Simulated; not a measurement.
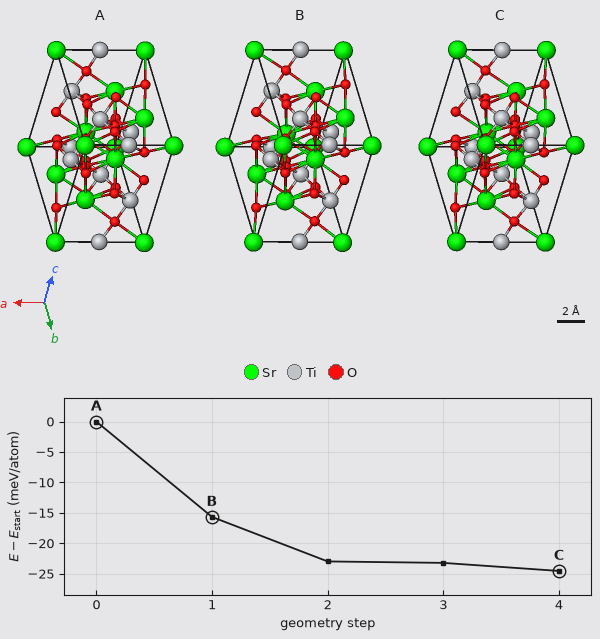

Frames of a relaxation of crystalline SrTiO₃ (set up in P1), marked on the history of the run. The picture is a ball-and-stick view of the cell of the calculation, seen from a free direction.

These are results of DFT PBE, scalar-relativistic, plane waves, PAW, not measurements. Settings: plane-wave cutoff 420 eV; k-point mesh 3 × 3 × 3; occupations gaussian; smearing width 0.02 eV; no spin polarisation; atoms relaxed in a fixed cell; force threshold 0.03 eV/Å; at most 25 steps.

Describe the path.

Answer. Over 4 geometry steps the energy falls by 24.5 meV per atom. The largest force component goes from 1.7 to 0.025 eV/Å. The largest move is that of an O atom, 0.16 Å roughly along +a. Largest moves by element: O 0.16 Å, Ti 0.16 Å, Sr 0.13 Å. The cell stays as it was. Some distances before and after: O–Sr 2.620 → 2.883 Å, O–Sr 2.911 → 2.686 Å, O–Ti 2.090 → 1.891 Å, O–Sr 2.691 → 2.883 Å. Among the angles between lasting bonds that change: O–Ti–O 96.1° → 85.3°, O–Ti–O 94.9° → 85.3°, Sr–O–Ti 94.6° → 85.4°. The space group (tolerance 0.01 Å) goes from P1 (No. 1) to R3m (No. 160). From step 0 to 1: a Sr atom moves most (0.20 Å), energy −15.7 meV per atom. From step 1 to 4: a Sr atom moves most (0.25 Å), energy −8.9 meV per atom.

Cost: the PBE relaxation behind this (35 atoms in its input) took 2.1 min (wall time) on 8 threads of Arm Neoverse V1, with a peak memory of 3.2 GiB. Launch command: `dft run input.yaml --threads 8 --pin off --max-ram 16384MiB --backend cpu --events-out ev --progress --plain --runs-dir out`. The host was shared with other jobs. The program was a development build.
